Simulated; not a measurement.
The coordinates of a crystal:

```
CELL_PARAMETERS angstrom
3.84556 0.00000 0.00000
0.00000 3.84556 0.00000
0.00000 0.00000 3.84556
ATOMIC_POSITIONS crystal
Al 0.00000 0.00000 0.00000
Al 0.00000 0.50000 0.50000
Al 0.50000 0.00000 0.50000
Al 0.50000 0.50000 0.00000
```

> Give a crystallographic description of this input.

The element is aluminium. Space group: Fm-3m (No. 225). Lattice: face-centred cubic. Its structure type: face-centred cubic (Cu type). The cell holds four atoms. Each Al is bonded to twelve Al in a cuboctahedral arrangement at 2.72 Å. The bonds build a three-dimensional framework.

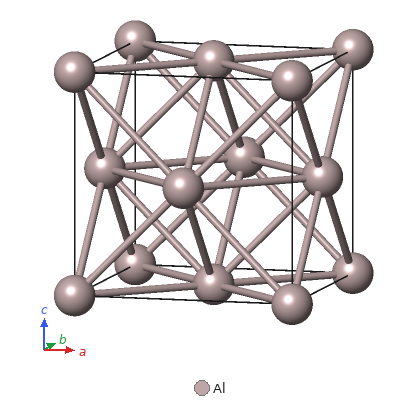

The crystal in a ball-and-stick representation, seen slightly off an axis. The parallelepiped is the conventional unit cell.

Provenance: a structure as deposited in the Crystallography Open Database. The cell was then strained or its atoms displaced on purpose. An electronic-structure calculation with the program was run on it.

At this level of theory the run's own cell isn't at rest (compressed, at 14 GPa), so its distances can differ from those at equilibrium, the more so the softer the solid.

Cost: the PBEsol single point behind this took 1.3 s on one thread of Arm Neoverse V2, with a peak memory of 0.27 GiB. Launch command: `dft run input.yaml --threads 1 --pin off --max-ram 2560MiB --backend cpu --events-out ev --progress --plain --runs-dir out`. The host was shared with other jobs. The program was a development build.
